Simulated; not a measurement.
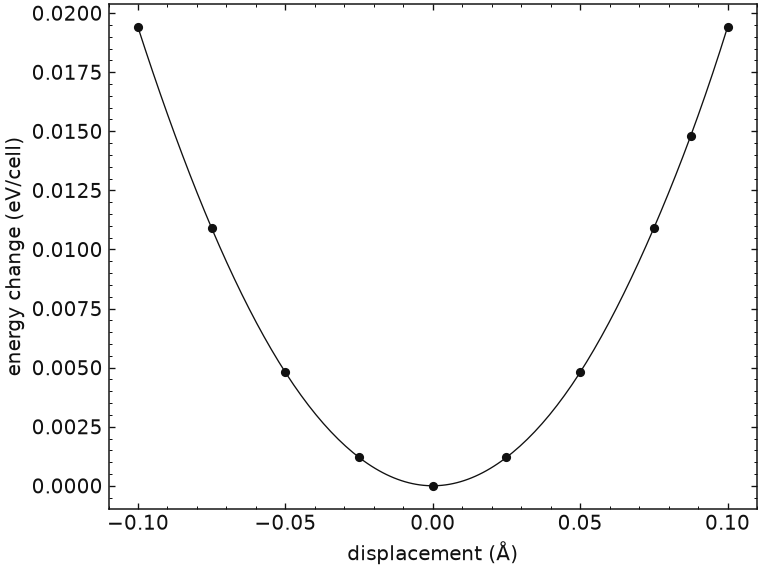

The picture above shows the energy change against displacement.

Computed with an electronic-structure code: one atom of a crystal moved along a line, all else fixed, by plane-wave density functional theory with PAW datasets, free energies less that of the undisturbed cell, pressure positive in compression; scalar-relativistic. Level: PBE, no spin polarisation.

> For which of these solids was it computed?
A. TiAl₃, I4/mmm (No. 139), 15.9 Å³/atom, direction [0.0, 0.0, 1.0], moved atom 2
B. SrTiO₃, I4/mcm (No. 140), 12.2 Å³/atom, direction [0.0, 0.0, 1.0], moved atom 7
C. Pt, Fm-3m (No. 225), 15.0 Å³/atom, direction [0.70711, 0.70711, 0.0], moved atom 1

A, TiAl₃: energy change from 0.0000 eV/cell to 0.0194 eV/cell. The others give: Pt, energy change from 0.0000 eV/cell to 0.6638 eV/cell; SrTiO₃, energy change from 0.0000 eV/cell to 0.1014 eV/cell.

For Pt, limits of the calculation: reference crystal is not relaxed.

Cost: 20 of the runs behind this (PBE single point; inputs of 4 to 10 atoms) took 16 s to 2.5 min of wall time each (median 97 s), on 1 to 2 threads of Arm Neoverse V2 or Intel Xeon at 2.5 GHz (Skylake/Cascade Lake). The hosts were shared with other jobs. The program was a development build.
